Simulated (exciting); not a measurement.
## Mg: 7 runs along one coordinate

System: Mg (1 atom in the cell).
Method: Kohn-Sham DFT of a periodic cell, PBE, all-electron LAPW+lo, shipped species files, no spin polarisation (exciting sodium).

The 7 runs differ only in the geometry, by an even scaling of the cell at fixed fractional positions. The structure derives from a Materials Project entry.

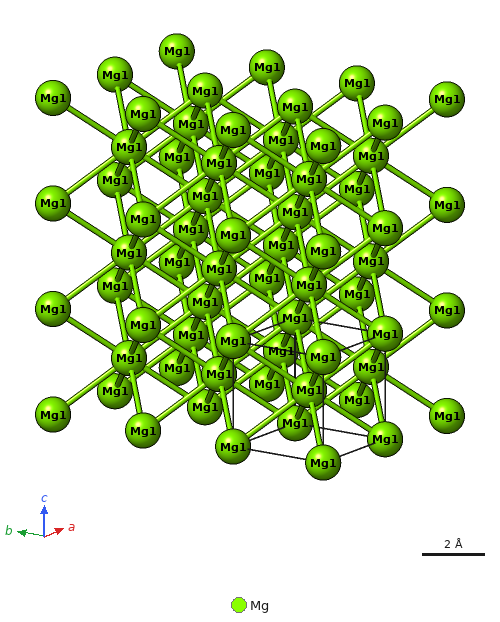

Figure 1. The structure of run 4 (ball-and-stick view of the cell 2 times as large as that of the calculation, set on its symmetry axes, repeated 2 × 3 × 3, seen at an oblique angle; atoms are numbered from 1 in the order of the input).

### Input of run 4
```
<input>
  <title>Mg</title>
  <structure speciespath="./" tshift="false">
    <crystal scale="1">
      <basevect>-3.350039382223 3.350039382223 3.350039382223</basevect>
      <basevect>3.350039382223 -3.350039382223 3.350039382223</basevect>
      <basevect>3.350039382223 3.350039382223 -3.350039382223</basevect>
    </crystal>
    <species speciesfile="Mg.xml" rmt="2">
      <atom coord="0.000000000000 0.000000000000 0.000000000000"/>
    </species>
  </structure>
  <groundstate do="fromscratch" ngridk="11 11 11" rgkmax="7" gmaxvr="14" lmaxapw="10" lmaxmat="10" lmaxvr="8" xctype="GGA_PBE" stype="Fermi Dirac" swidth="0.00183747" nempty="8" ValenceRelativity="iora*" epsengy="1e-06" epspot="1e-06" maxscl="80" tforce="true" outputlevel="normal"/>
</input>
```

Command:
```bash
OMP_NUM_THREADS=1 exciting_smp
```

Run 3 has the same physical settings and fractional positions; its lattice vectors (Å) are:
```
  -1.760866    1.760866    1.760866
   1.760866   -1.760866    1.760866
   1.760866    1.760866   -1.760866
```

### Results, with one run withheld

```tsv
run	volume per atom (Å³)	free energy per atom, from the lowest run given (meV)
1	20.948	20.49
2	21.394	11.34
3	21.839	?
4	22.285	1.99
5	22.731	0.00
6	23.176	0.82
7	23.622	3.01
```

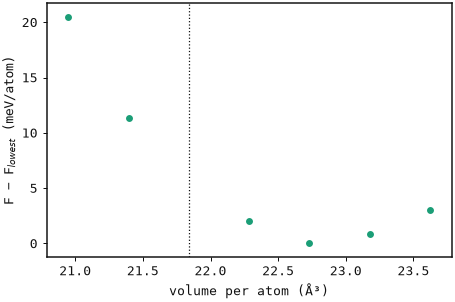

Figure 2. Free energy per atom of the runs given; the dotted line marks run 3.

Estimate the energy of run 3 from the others.

A cubic polynomial in V^(−2/3) (the Birch–Murnaghan form), fitted to the 6 runs given, misses them by at most 0.28 meV per atom. With x = V^(−2/3) − 0.12612 Å⁻², it reads F = 1.4828 + 1366.6 x + 3.7234e+05 x² + 1.9027e+06 x³ (meV per atom). At run 3 it gives 5.35 meV per atom, and the run itself gives 5.36. The fit has its minimum at 22.830 Å³ per atom, where V d²F/dV² gives 34.8 GPa: the bulk modulus at this level, since symmetry fixes the shape and the positions.

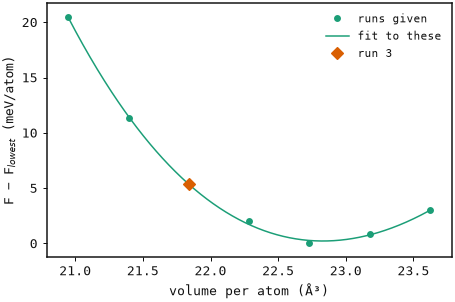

Figure 3. The fit and the withheld run.

### Some lines of the output (run 3)
```
[...]
 Fermi energy                               :         0.14147989
 DOS at Fermi energy (states/Ha/cell)       :         8.28830670
 Absolute change in total energy   (target) :  0.983090E-05  ( 0.100000E-05)
 Total energy                               :      -200.33238030
 DOS at Fermi energy (states/Ha/cell)       :         8.28830742
 Absolute change in total energy   (target) :  0.226336E-05  ( 0.100000E-05)
 Total energy                               :      -200.33238004
 DOS at Fermi energy (states/Ha/cell)       :         8.28830699
 Absolute change in total energy   (target) :  0.262139E-06  ( 0.100000E-05)
 Total energy                               :      -200.33238012
 DOS at Fermi energy (states/Ha/cell)       :         8.28830714
 Absolute change in total energy   (target) :  0.810634E-07  ( 0.100000E-05)
 Total energy                               :      -200.33238010
 DOS at Fermi energy (states/Ha/cell)       :         8.28830710
```

Wall times: PBE single point, 12 s; PBE equation of state (6 runs), 9.7 to 14 s each. They ran on one thread of Intel Xeon 6975P-C (Granite Rapids). Each time covers all that its run computed. The hosts were shared with other jobs, which can slow a run.
